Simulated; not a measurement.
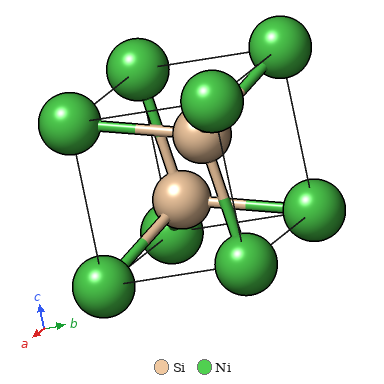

System: Si₂Ni, space group Fm-3m (No. 225). The picture shows the cell.

The given structure:
```xyz
3
Lattice="0.0000 2.7234 2.7234 2.7234 0.0000 2.7234 2.7234 2.7234 0.0000" Properties=species:S:1:pos:R:3 pbc="T T T"
Si    1.3617    1.3617    1.3617
Si    4.0851    4.0851    4.0851
Ni    0.0000    0.0000    0.0000
```

Method: homogeneous strain of a crystal along one Voigt pattern with engineering shear, fractional coordinates fixed, by plane-wave density functional theory with PAW datasets, free energies less that of the undisturbed cell; scalar-relativistic. Level: PBE, no spin polarisation.

| setting | value |
| --- | --- |
| wave cutoff | 420 eV |
| k mesh | 16×16×16 |
| occupations | Gaussian |
| smearing width | 0.15 eV |
| k shift | (0, 0, 0) (mesh steps) |
| start | relaxed |
| strain pattern | (0, 0, 0, 1, 0, 0) (xx yy zz yz xz xy with engineering shear) |

The points at strain −0.1125, −0.0375, 0.075 and 0.15 follow from computed ones by symmetry.

Predict the energy change and tensile stress summed over the strain pattern against strain. The strain takes the values −0.1500, −0.1125, −0.0750, −0.0375, 0.0000, 0.0187, 0.0375, 0.0562, 0.0750, 0.0937, 0.1125, 0.1312, 0.1500.

The energy rises on both sides of the starting structure, which is therefore the lowest of these points. The energy change is 103 meV/atom at strain −0.1500 and 103 meV/atom at 0.1500; the lowest computed point is at strain 0.0000 (0 meV/atom). The tensile stress summed over the strain pattern rises from −15.9 GPa at strain −0.1500 to 15.9 GPa at 0.1500, and changes sign near 0.000. The slope of stress against strain at the start, which at zero pressure is the clamped-ion constant C44, is 110 GPa.

```
 strain  energy change (meV/atom)  tensile stress summed over the strain pattern (GPa)
-0.1500                       103                                                -15.9
-0.1125                        58                                                -12.1
-0.0750                        26                                                 -8.2
-0.0375                         6                                                 -4.1
 0.0000                         0                                                  0.0
 0.0187                         2                                                  2.1
 0.0375                         6                                                  4.1
 0.0562                        15                                                  6.2
 0.0750                        26                                                  8.2
 0.0937                        41                                                 10.2
 0.1125                        58                                                 12.1
 0.1312                        79                                                 14.0
 0.1500                       103                                                 15.9
```

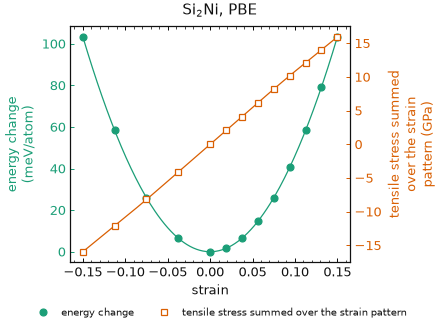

Limits of the calculation: no spin polarisation, a magnetic state may lie lower.

Time and hardware: 9 of the runs behind this (PBE single point; inputs of 3 atoms) needed 4.7 to 18 s of wall time each (median 15 s), on one thread of Intel Xeon Platinum 8488C (Sapphire Rapids). Launch command: `dft run input.yaml --threads 1 --pin off --max-ram 2560MiB --backend cpu --events-out ev --progress --plain --runs-dir out`. The hosts were shared with other jobs. The program was a development build.
